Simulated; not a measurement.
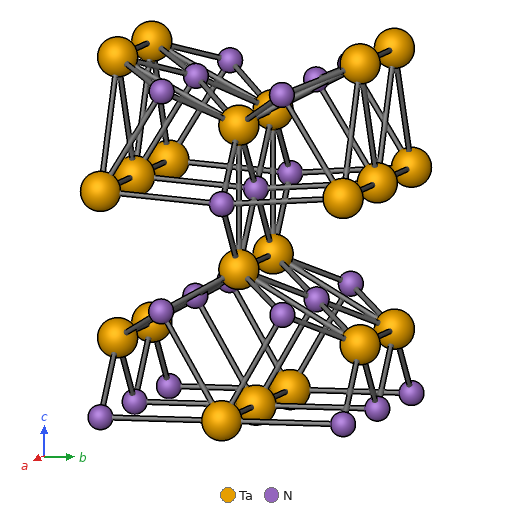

System: O on a slab of content TaN. The picture shows the clean slab (repeated in the plane, vacuum cut away).

The given structure:
```yaml
crystal:
  lattice:
    - [2.90360, 0.00000, 0.00000]
    - [0.00000, 5.20510, 0.00000]
    - [0.00000, 0.00000, 24.51290]
  atoms:
    - { symbol: Ta, position: [0.00000, 0.50000, 0.34676] }
    - { symbol: N, position: [0.00000, 0.00000, 0.34676] }
    - { symbol: Ta, position: [0.50000, 0.00000, 0.40805] }
    - { symbol: N, position: [0.00000, 0.25000, 0.43870] }
    - { symbol: N, position: [0.00000, 0.75000, 0.43870] }
    - { symbol: Ta, position: [0.50000, 0.50000, 0.46935] }
    - { symbol: Ta, position: [0.00000, 0.00000, 0.53975] }
    - { symbol: N, position: [0.00000, 0.50000, 0.53184] }
    - { symbol: Ta, position: [0.50000, 0.50000, 0.59260] }
    - { symbol: N, position: [0.00000, 0.74777, 0.62662] }
    - { symbol: N, position: [0.00000, 0.25223, 0.62662] }
    - { symbol: Ta, position: [0.50000, 0.00000, 0.64801] }
```

Calculation: adsorption at several starting sites on a slab cut from the named crystal, one adsorbate a surface cell, the lower planes held, the adsorption energy counts from the clean slab and the free, spin-polarised adsorbate, negative where bound, plane waves with PAW datasets, Γ-centred k mesh. Level: PBEsol, no spin polarisation.

crystal formula TaN; crystal space group number 191; Miller index h 1; Miller index k 0; Miller index l 0; top plane Ta; bottom plane TaN; planes 8; surface cell (1, 1); slab thickness as cut 7.51 Å; vacuum 17 Å; surface area 15.11 Å²; wave cutoff 420 eV; k mesh 10×6×1; occupations Gaussian; smearing width 0.1 eV; boundary dipole corrected; adsorbate O.

Sites are named by a rule of distances and placed in fractions of the cell vectors a and b; the slab's top layers relax too; key: 1 = top site at (0.50, 0.00); 2 = hollow site at (0.17, 0.00).

What does the calculation give for the adsorption energy of each starting site?

The adsorbate slid sideways from no. 2 (by 0.5 Å). Among these starts the lowest is no. 2, at −8.612 eV; no. 1 is 1.031 eV higher.

| starting site | adsorption energy (eV) | height over highest slab atom (Å) | lateral move (Å) | dipole change (e Å) |
| --- | --- | --- | --- | --- |
| no. 1 | −7.581 | 1.726 | 0.00 | −0.295 |
| no. 2 | −8.612 | 1.307 | 0.48 | −0.147 |

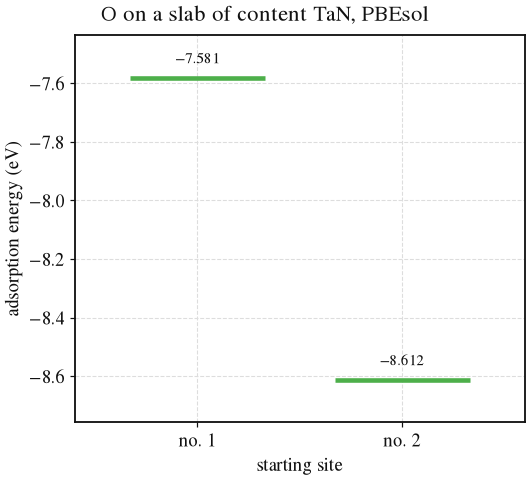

Limits of the calculation: xc potential rough in thin density.

Cost: 3 timed runs behind this (PBEsol relaxation; inputs of 12 to 13 atoms) needed 68 s to 6 min of wall time each, on 2 to 4 threads of AMD EPYC 7R43 (Zen 3) or Intel Xeon Platinum 8488C (Sapphire Rapids). Launch command of the longest: `dft run input.yaml --threads 2 --pin off --max-ram 5120MiB --backend cpu --events-out ev --progress --plain --runs-dir out`. The hosts were shared, so the times are rough. The program was a development build.
